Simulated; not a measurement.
A series of calculations on LiPb

## 1. Vibrations

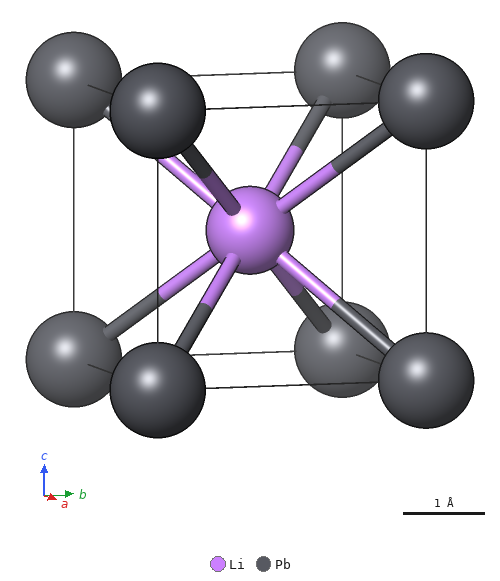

Phonons of a crystal of LiPb at 1.02 times its rest volume, space group Pm-3m (No. 221), at the zone centre. Style: ball-and-stick. Shown: the cell of the calculation, slightly off an axis.

Computed with an electronic-structure code, DFT LDA, scalar-relativistic, plane waves, PAW. Set-up: plane-wave cutoff 420 eV; k-point mesh 12 × 12 × 12; occupations fermi dirac; smearing width 0.15 eV; no spin polarisation.

The frequencies depend somewhat on the k-mesh and the smearing.

Q: List the optical modes.

A: The calculation's cell holds 2 atoms, so there are 3 optical modes, in 1 level. The optical modes span T₁u. No level is unstable.

| level | symmetry | frequency (cm⁻¹) | activity |
| --- | --- | --- | --- |
| 1 | T₁u | 250 | infrared-active |

In this calculation the crystal has no gap, so free carriers would screen its infrared response.

The modes drawn as arrows (one member of each degenerate set):

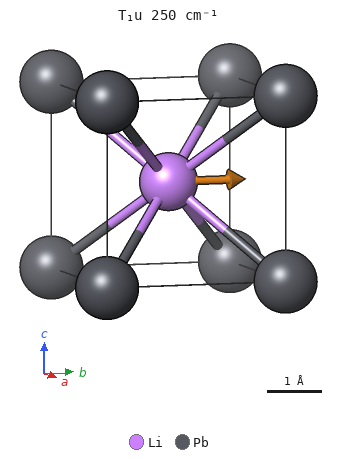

## 2. One mode

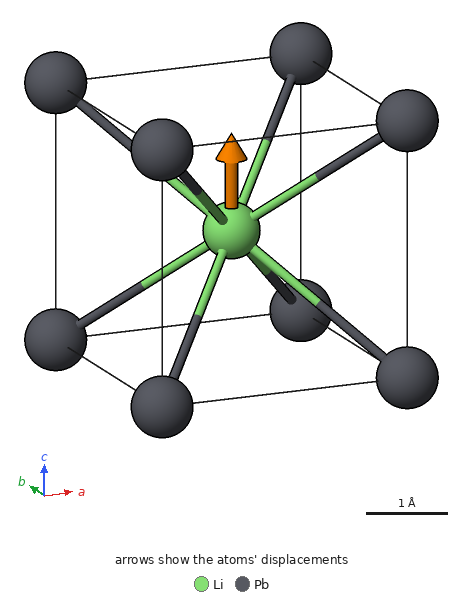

One vibrational mode of a crystal of LiPb relaxed at 6 GPa at the zone centre. Displacements are drawn as orange arrows; their common scale and sign are arbitrary. The picture is a ball-and-stick view of the cell of the calculation, seen slightly off an axis.

Method: DFT LDA, scalar-relativistic, plane waves, PAW. (plane-wave cutoff 420 eV; k-point mesh 12 × 12 × 12; occupations fermi dirac; smearing width 0.15 eV; target pressure 6 GPa; no spin polarisation)

The frequencies depend somewhat on the k-mesh and the smearing.

**Describe the mode and give its frequency.**

This is the T₁u mode (triply degenerate; one member of the set is drawn) at 301 cm⁻¹, the only optical level, infrared-active by symmetry. The Pb atoms hardly move; the Li sublattice moves as a whole against them, along c; the kinetic energy is shared as Li 97 %, Pb 3 %. In this calculation the crystal has no gap, so free carriers would screen its infrared response.

## 3. One mode

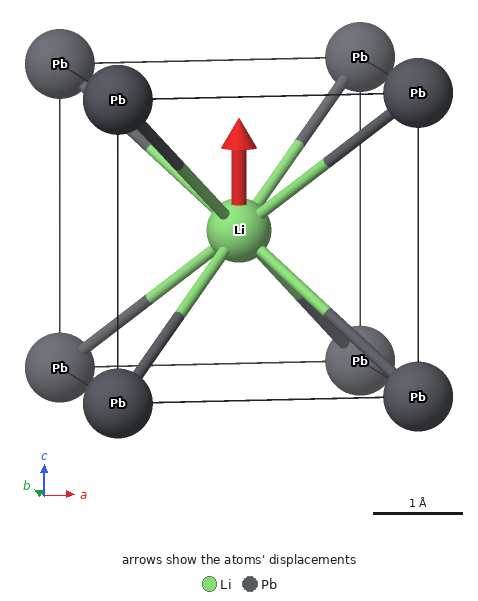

One vibrational mode of a crystal of LiPb at 0.98 times its rest volume at the zone centre. Displacements are drawn as red arrows; their common scale and sign are arbitrary. Style: ball-and-stick. Shown: the cell of the calculation, slightly off an axis.

Computed with DFT LDA, scalar-relativistic, plane waves, PAW. Settings: plane-wave cutoff 420 eV; k-point mesh 12 × 12 × 12; occupations fermi dirac; smearing width 0.15 eV; no spin polarisation.

The frequencies depend somewhat on the k-mesh and the smearing.

Describe the mode and give its frequency.

Answer. This is the T₁u mode (triply degenerate; one member of the set is drawn) at 7.93 THz, the only optical level, infrared-active by symmetry. The Pb atoms hardly move; the Li sublattice moves as a whole against them, along c; the kinetic energy is shared as Li 97 %, Pb 3 %. In this calculation the crystal has no gap, so free carriers would screen its infrared response.

## 4. Softest mode

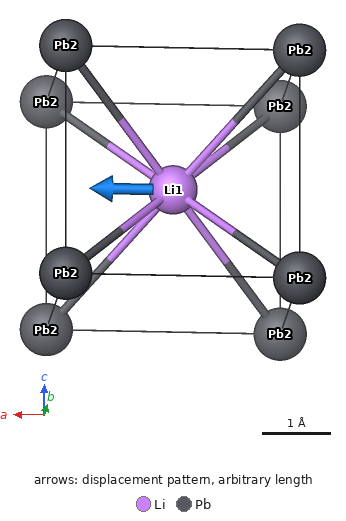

The lowest optical mode of a crystal of LiPb, space group Pm-3m (No. 221), at the zone centre. The blue arrows give the relative displacements of the atoms. The picture is a ball-and-stick view of the cell of the calculation, seen from a free direction.

Computed with an electronic-structure code, DFT LDA, scalar-relativistic, plane waves, PAW. Settings: plane-wave cutoff 420 eV; k-point mesh 12 × 12 × 12; occupations fermi dirac; smearing width 0.15 eV; no spin polarisation.

The frequencies depend somewhat on the k-mesh and the smearing.

Q: Is this crystal at a minimum with respect to the drawn distortion?

A: Yes: this softest mode has a real frequency, and so have all others here. That speaks for this wave vector alone: the rest of the zone isn't judged here. This is the T₁u mode (triply degenerate; one member of the set is drawn) at 7.71 THz, the only optical level, infrared-active by symmetry. The Pb atoms hardly move; the Li sublattice moves as a whole against them, along a; the kinetic energy is shared as Li 97 %, Pb 3 %. In this calculation the crystal has no gap, so free carriers would screen its infrared response.

## 5. Softest mode

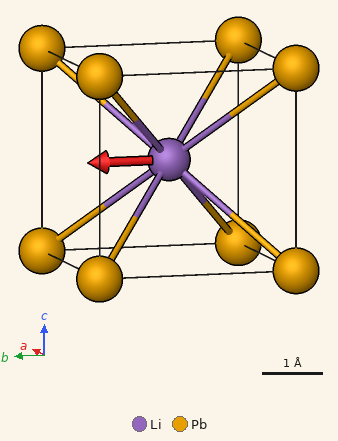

The lowest optical mode of a crystal of LiPb relaxed at 2 GPa, space group Pm-3m (No. 221), at the zone centre. Displacements are drawn as red arrows; their common scale and sign are arbitrary. A ball-and-stick model of the cell of the calculation, seen from a free direction.

Level of theory: DFT LDA, scalar-relativistic, plane waves, PAW. (plane-wave cutoff 420 eV; k-point mesh 12 × 12 × 12; occupations fermi dirac; smearing width 0.15 eV; target pressure 2 GPa; no spin polarisation)

The frequencies depend somewhat on the k-mesh and the smearing.

> Is this crystal at a minimum with respect to the drawn distortion?

Yes: this softest mode has a real frequency, and so have all others here. That speaks for this wave vector alone: the rest of the zone isn't judged here. This is the T₁u mode (triply degenerate; one member of the set is drawn) at 274 cm⁻¹, the only optical level, infrared-active by symmetry. The Pb atoms hardly move; the Li sublattice moves as a whole against them, along b; the kinetic energy is shared as Li 97 %, Pb 3 %. In this calculation the crystal has no gap, so free carriers would screen its infrared response.

Time and hardware: 5 timed runs behind this (LDA phonon) took 25 to 26 s of wall time each (median 26 s), on one thread of Arm Neoverse V1. Launch command: `dft run input.yaml --threads 1 --pin off --max-ram 3072MiB --backend cpu --events-out ev --progress --plain --runs-dir out`. The hosts were shared with other jobs. The program was a development build.
